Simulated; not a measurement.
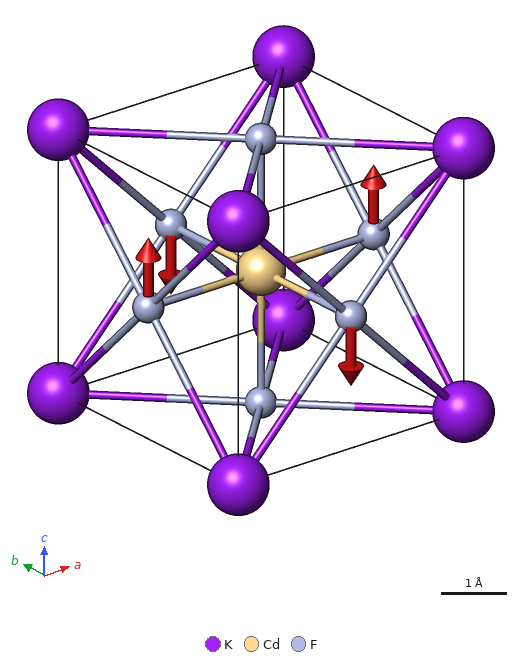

One vibrational mode of crystalline KCdF3 at the zone centre. The red arrows give the relative displacements of the atoms. A ball-and-stick model of the cell of the calculation, seen from a free direction.

Method: DFT PBE, scalar-relativistic, plane waves, PAW.

Input
```yaml
crystal:
  lattice:
    - [4.4591227637, 0.0, 0.0]
    - [0.0, 4.4591227637, 0.0]
    - [0.0, 0.0, 4.4591227637]
  atoms:
    - { symbol: K, position: [0.0, 0.0, 0.0] }
    - { symbol: Cd, position: [0.5, 0.5, 0.5] }
    - { symbol: F, position: [0.0, 0.5, 0.5] }
    - { symbol: F, position: [0.5, 0.0, 0.5] }
    - { symbol: F, position: [0.5, 0.5, 0.0] }
basis:
  ecutwfc: 420
kpoints:
  mp_grid: { grid: [6, 6, 6] }
hamiltonian:
  xc: pbe
scf:
  occupations: { method: gaussian, width: 0.05 }
output:
  eigenvalues: true
phonons:
  method: fd
  supercell: [1, 1, 1]
  amplitude: 0.02
  eigenvectors: true
  dielectric: false
```

Command:
```bash
dft run input.yaml --threads 2 --pin off --max-ram 5120MiB --backend cpu --events-out ev --progress --plain --runs-dir out
```

Frequencies are those without the non-analytic (LO–TO) term.

Give the symmetry, activity and frequency of this mode.

Answer. This is the T₂u mode (triply degenerate; one member of the set is drawn) at 48 cm⁻¹, optical level 2 of 4, counted from below (1 lower level is imaginary, so the structure is unstable), silent by symmetry (neither infrared- nor Raman-active). The K and Cd atoms stay at rest; atoms of one kind move against one another, with no net shift of their sublattice.

Time and hardware: the PBE phonon run behind this needed 19 s (wall time) on 2 threads of Arm Neoverse V1, with a peak memory of 0.43 GiB. The host was shared, so the time is rough. The program was a development build.
